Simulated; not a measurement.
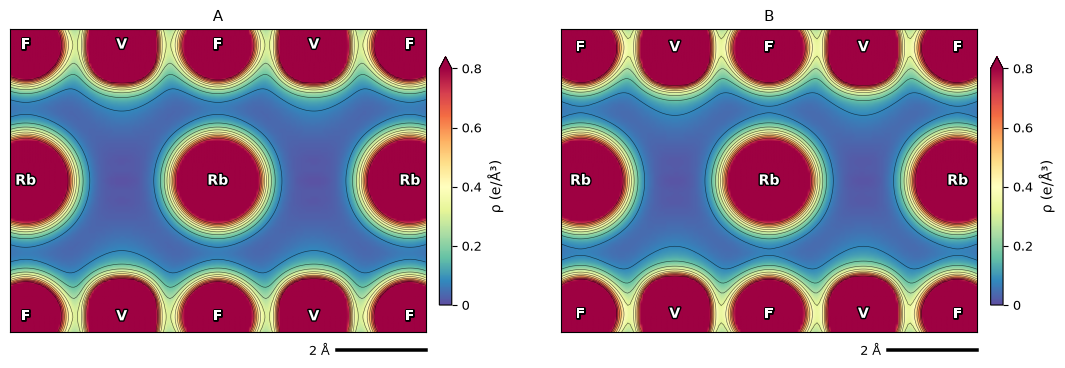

RbVF3. The valence electron density of two cells that differ in size, on the (101̄) plane of each (indices in the axes of the calculation cell), at one length scale and on one colour scale: A has 16.1 Å³ an atom and B 15.2.

All numbers below come from DFT PBEsol, scalar-relativistic, plane waves, PAW.

The density is the valence pseudo-density of a PAW calculation; it isn't the true density close to the nuclei.

The larger cell:

```
Rb V F
1.0
     4.31700    0.00000    0.00000
     0.00000    4.31700    0.00000
     0.00000    0.00000    4.31700
Rb V F
1 1 3
Direct
  0.00000 0.00000 0.00000
  0.50000 0.50000 0.50000
  0.50000 0.50000 0.00000
  0.00000 0.50000 0.50000
  0.50000 0.00000 0.50000
```

The smaller cell: a = 4.237 Å, b = 4.237 Å, c = 4.237 Å, α = 90.00°, β = 90.00°, γ = 90.00°.

What changes from the larger cell to the smaller?

Answer. From the larger cell to the smaller, the shortest Rb–F contact goes from 3.05 to 3.00 Å, and the density at its midpoint from 0.07 to 0.08 e/Å³; V–F goes from 2.16 to 2.12 Å, and the density at its midpoint from 0.31 to 0.34 e/Å³; the pressure goes from −7 to −4.1 GPa.

Cost: of two timed runs behind this (PBEsol single point; inputs of 5 atoms), the shorter took 15 s of wall time and the longer 16 s, on one thread of Arm Neoverse V1. Launch command: `dft run input.yaml --threads 1 --pin off --max-ram 2560MiB --backend cpu --events-out ev --progress --plain --runs-dir out`. The hosts were shared with other jobs. The program was a development build.
